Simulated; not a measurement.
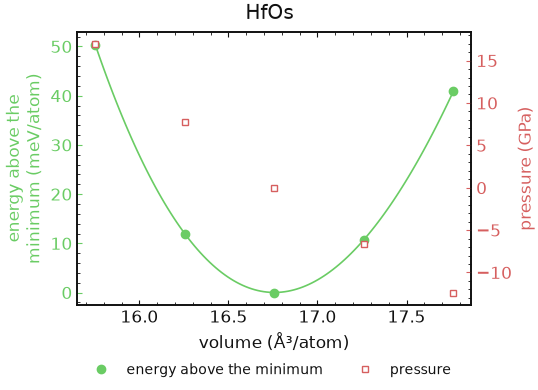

The plot gives the computed energy above the minimum and pressure against volume for HfOs, space group Pm-3m (No. 221).

Structure:
```
Hf Os
1.0
     3.22415    0.00000    0.00000
     0.00000    3.22415    0.00000
     0.00000    0.00000    3.22415
Hf Os
1 1
Direct
  0.00000 0.00000 0.00000
  0.50000 0.50000 0.50000
```

Computed with an electronic-structure code: third-order Birch-Murnaghan fit to density functional energies at scaled volumes of the given relaxed cell, shape and atoms relaxed at each volume (as far as symmetry leaves them free); energies count from the fitted minimum; plane waves with PAW datasets, Γ-centred k mesh. Level: PBEsol, no spin polarisation.

wave cutoff 420 eV; k mesh 14×14×14; occupations Gaussian; smearing width 0.1 eV.

Question: Give the fitted equation-of-state parameters.

Answer: A third-order Birch–Murnaghan fit gives V0 = 16.76 Å³/atom, B0 = 240 GPa and B′ = 4.1.

Question: Read off the course of the pressure.

Answer: It falls from 16.90 GPa at volume 15.752 Å³/atom to −12.37 GPa at 17.763 Å³/atom, and changes sign near 16.76 Å³/atom.

Wall-clock times with 2 atoms in the input, where recorded: PBEsol single point (4 runs), 5.7 to 7.2 s each; PBEsol cell relaxation, 36 s. They ran on one thread of Arm Neoverse V1. This isn't a like-for-like benchmark. The hosts were shared with other jobs. The program was a development build.
